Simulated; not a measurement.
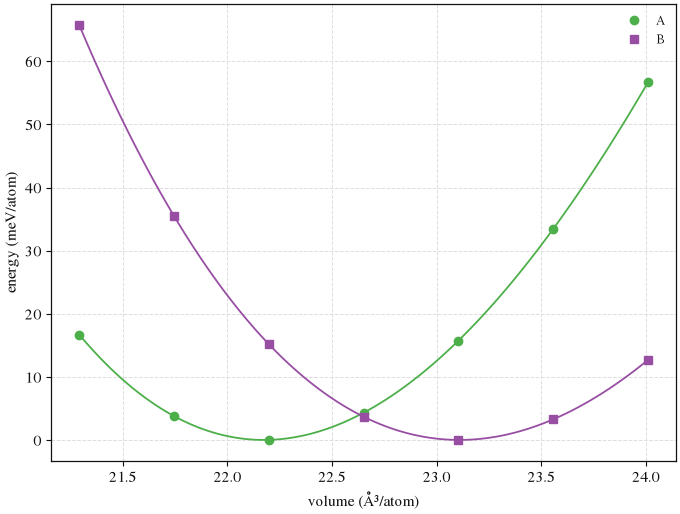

The figure compares two calculations of the energy against volume, each curve from its own zero. The first is for TePt, space group R-3m (No. 166).

The cell holds 4 atoms.

Computed with an electronic-structure code: all-electron LAPW DFT, no spin polarisation; energies at scaled volumes of the given cell, shape and fractions fixed, counted from the fit's minimum, third-order Birch-Murnaghan fit. Level: r2SCAN.

k mesh 8×8×8; occupations Fermi–Dirac; smearing width 0.05 eV; potentials all electron LAPW, scalar relativistic; program settings basis error eV/atom 0.002.

In the second, the level changes from r2SCAN to LDA.

Question: Which of A and B is the second calculation, and what did the change do?

Answer: A. The equilibrium volume falls from 23.11 to 22.17 Å³/atom (−4.1 %) and the bulk modulus rises from 125 to 140 GPa (+12 %).

For both, limits of the calculation: spin-orbit coupling left out, heavy elements; the atomic fractions, and in a volume scan the shape, are frozen while scaling, which makes layered, chain and framework solids too stiff.

V0 and the bulk modulus come from third-order Birch–Murnaghan fits.

Wall times with 4 atoms in the input: LDA equation of state, 7.3 min; r2SCAN equation of state, 8.1 min. They ran on 2 threads of Arm Neoverse V1. The times give a sense of scale, and aren't a controlled comparison. The hosts were shared, and the program was a development build.
